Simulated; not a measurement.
Consider Ga$_{24}$AsP$_{23}$ (cell with a defect).

```
Ga As P
1.0
    -7.76219    0.00000   -6.39383
     3.88110    6.72226   -6.39383
     3.88110   -6.72226   -6.39383
Ga As P
24 1 23
Direct
  0.50359 0.33692 0.67026
  0.16700 0.00033 0.33366
  0.33326 0.16643 0.99930
  0.83263 0.16660 0.49976
  0.33310 0.66597 0.49993
  0.99968 0.33348 0.16617
  0.66684 0.00014 0.83345
  0.50015 0.83284 0.16635
  0.16680 0.50012 0.83351
  0.99951 0.83301 0.66682
  0.66678 0.50018 0.33347
  0.83343 0.66676 0.00010
  0.50330 0.16553 0.32760
  0.16648 0.83275 0.00093
  0.33220 0.99427 0.66997
  0.83427 0.99981 0.16609
  0.33328 0.49955 0.16653
  0.99987 0.16661 0.83288
  0.66621 0.83320 0.49995
  0.50043 0.66669 0.83444
  0.16093 0.33664 0.49886
  0.99942 0.66760 0.33314
  0.66777 0.33376 0.00002
  0.83336 0.50110 0.66709
  0.37553 0.20886 0.54219
  0.04232 0.87566 0.20899
  0.20764 0.04105 0.87642
  0.70975 0.04097 0.37438
  0.20771 0.54308 0.37431
  0.87570 0.20849 0.04157
  0.54282 0.87422 0.70948
  0.37516 0.70824 0.04237
  0.04089 0.37615 0.70949
  0.87490 0.70904 0.54183
  0.54281 0.37616 0.20755
  0.70882 0.54216 0.87549
  0.71017 0.37623 0.54204
  0.37528 0.04122 0.20716
  0.54290 0.20871 0.87684
  0.04050 0.20861 0.37456
  0.54159 0.70855 0.37525
  0.20859 0.37492 0.04188
  0.87521 0.04192 0.70826
  0.70885 0.87535 0.04197
  0.37538 0.54351 0.70957
  0.20789 0.87383 0.54194
  0.87530 0.54218 0.20868
  0.04201 0.70864 0.87551
```

Level of theory: DFT PBE, scalar-relativistic, plane waves, PAW.

**What can the converged valence pseudo-density and electron localisation function tell about the bonding?**

Ga–P (2.39 Å): ρ at the midpoint is about 0.52 e/Å³; the ELF peaks at about 0.90 in the valence shell of P, 0.9 Å from its nucleus, and is about 0.75 at the midpoint.

**Metal or insulator at this level of theory?**

It is gapped, with a Kohn–Sham gap of 1.7 eV on the k-point mesh, an upper bound to the gap of this method.

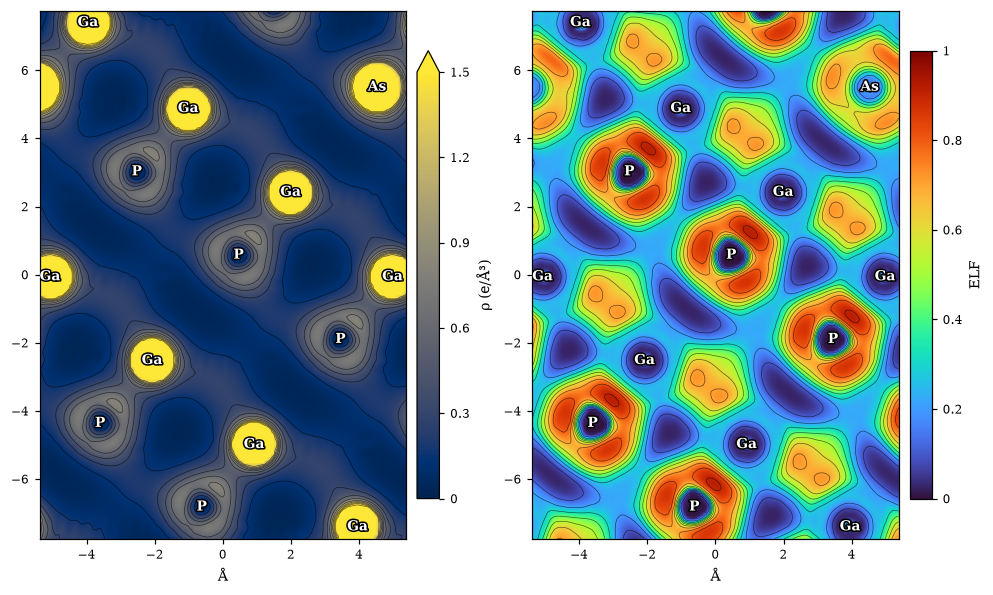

Computed valence pseudo-density and electron localisation function on the (11̄0) plane of the calculation cell, in this order. 

In a PAW calculation such maps are meaningful between the atoms, not at the nuclei.

Run time: a run of the PBE relaxation behind this (48 atoms in its input) took 3 min of wall time on 4 threads of Arm Neoverse N1, with a peak memory of 2.7 GiB. The command was `dft run input.yaml --threads 4 --pin off --max-ram 6144MiB --backend cpu --events-out ev --progress --plain --runs-dir out`. The host was shared with other jobs. The program was a development build.
